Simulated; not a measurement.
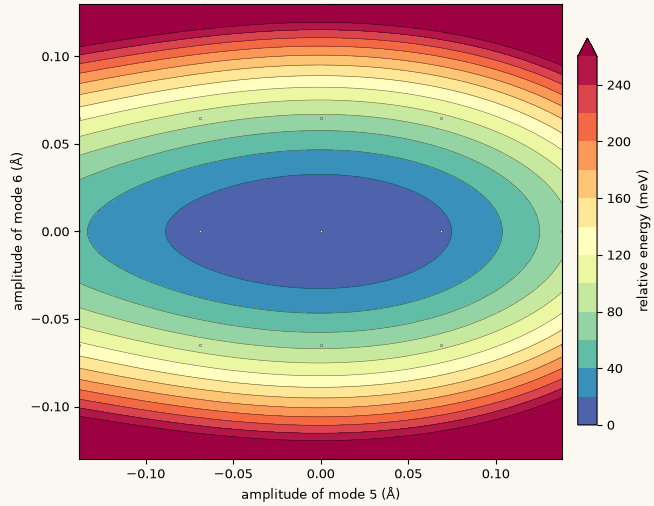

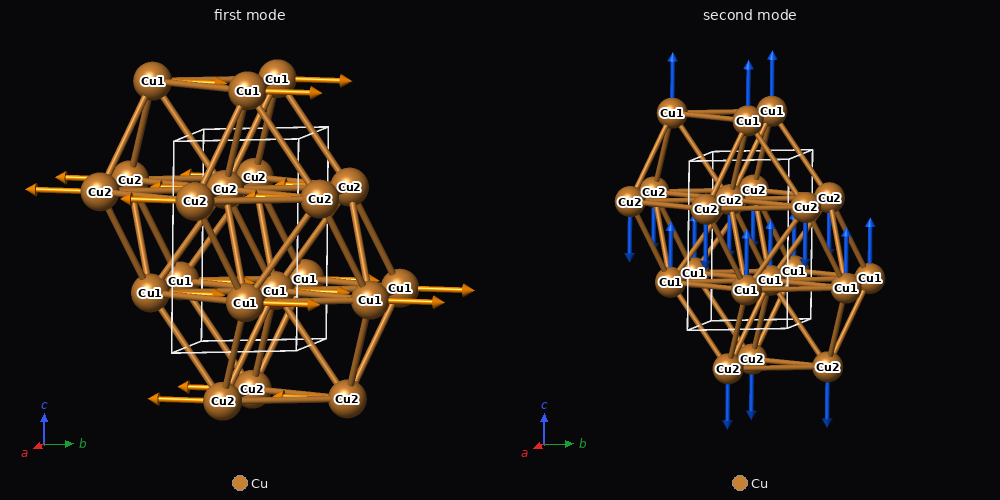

Energy landscape of Cu (P6_3/mmc, No. 194; 2 atoms in the cell). The energy is mapped over two normal modes frozen in (zone-centre modes of the 2-atom cell of this scan). The first coordinate is: amplitude of mode 5 (116 cm⁻¹), largest displacement; the second: amplitude of mode 6 (275 cm⁻¹), largest displacement. Nothing is relaxed (the cell and all other modes fixed). The grid has 5 × 5 points; 15 points were computed and 10 follow by symmetry. Points are written as (first, second). All energies are given in meV per cell relative to the lowest grid point. Computed with DFT LDA, scalar-relativistic, plane waves, PAW. Settings: cutoff 520 eV, k-mesh 21×21×12 in the order of the run's cell vectors, gaussian smearing 0.15 eV, no spin polarisation.

The picture shows filled contours, dots at the grid points, one colour for all values above the top of the scale. Between grid points the surface is interpolated. The second picture is the structure at the lowest point

Q: What does the map say about the system?

A: The lowest grid point is at (0.000 Å, 0.000 Å). No other kind of well shows on this grid. The highest grid point, (0.138 Å, −0.130 Å), lies 440 meV above the lowest.

The values on the grid:

```tsv
second ↓, first →	−0.138	−0.069	0.000	0.069	0.138
0.130	387	337	316	344	440
0.065	124	90	76	95	162
0.000	42	13	0	17	75
−0.065	124	90	76	95	162
−0.130	387	337	316	344	440
```

Each point was launched as `dft run input.yaml --threads 1 --pin off --max-ram 2048MiB --backend cpu --events-out ev --progress --plain --runs-dir out`. Time for the 15 points that were run: 17 min on 1 thread of Intel(R) Xeon(R) Platinum 8259CL CPU @ 2.50GHz (Skylake/Cascade Lake) (shared host).

PAW datasets: the set soft_1.
